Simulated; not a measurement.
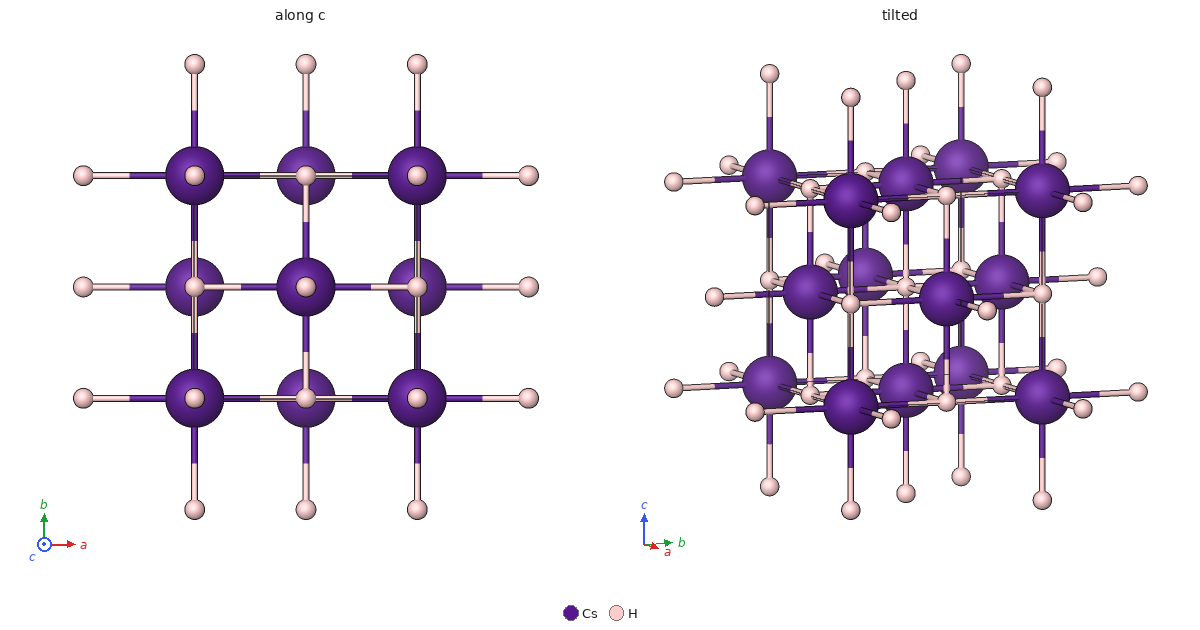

View along the c axis and slightly off an axis, drawn as a ball-and-stick model. Thin lines show the conventional unit cell, with boundary atoms drawn in all their periodic places. Some atoms of the next cells are drawn as well.

CsH, space group Fm-3m (No. 225), a = 6.43 Å, b = 6.43 Å, c = 6.43 Å, α = 90.00°, β = 90.00°, γ = 90.00°.

Theory: DFT PBE, scalar-relativistic, plane waves, PAW. Numerical settings: a kinetic-energy cutoff of 420 eV, k-points about 0.24 Å⁻¹ apart, Gaussian smearing of 0.02 eV, no spin polarisation.

**Classify it as metallic or gapped, with the value.**

A semiconductor at this level, with a gap of 2.36 eV.

**What is the pressure at this volume?**

The computed pressure is 0.0 GPa, close to zero.

The cell started as a structure as deposited in the Crystallography Open Database. Earlier steps of the study may have refined or changed the cell and positions. A calculation with the program used it as input.

Time and hardware: a run of the calculation behind this (4 atoms in its input, 2 SCF iterations) took 7.8 s on one thread (processor not recorded). The program was a development build.
